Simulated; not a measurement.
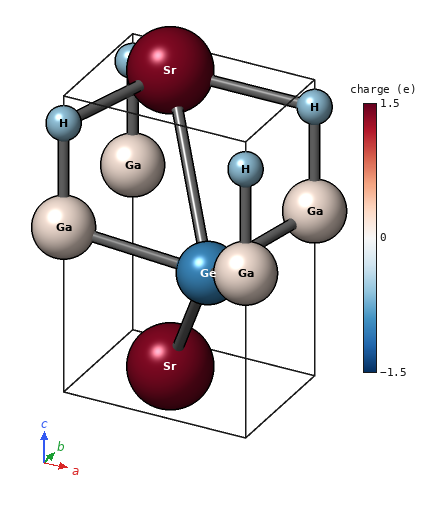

Ball-and-stick drawing of the structure, looking slightly off an axis. The simulation cell is outlined; an atom on or near a face, edge or corner is repeated at each equivalent position. The atoms of this SrGaGeH cell are coloured by their Bader charge.

Computational set-up: DFT PBE, scalar-relativistic, plane waves, PAW, a 420 eV plane-wave basis, a 9×9×8 sampling of the Brillouin zone, Gaussian smearing of 0.02 eV, no spin polarisation.

Question: What do the colours say about charge transfer?

Answer: Most positive: Sr; most negative: Ge. Charges: about Sr +1.4 e; Ga +0.2 e; Ge -1.0 e; H -0.6 e.

The structure was taken from a structure as deposited in the Crystallography Open Database. Earlier steps of the study may have refined or changed the cell and positions. A calculation with the program used it as input.

Timing: the PBE single point behind this (4 atoms in its input) needed 92 s (wall time) on one thread of Intel Xeon Platinum 8488C (Sapphire Rapids). The host was shared with other jobs. The program was a development build.
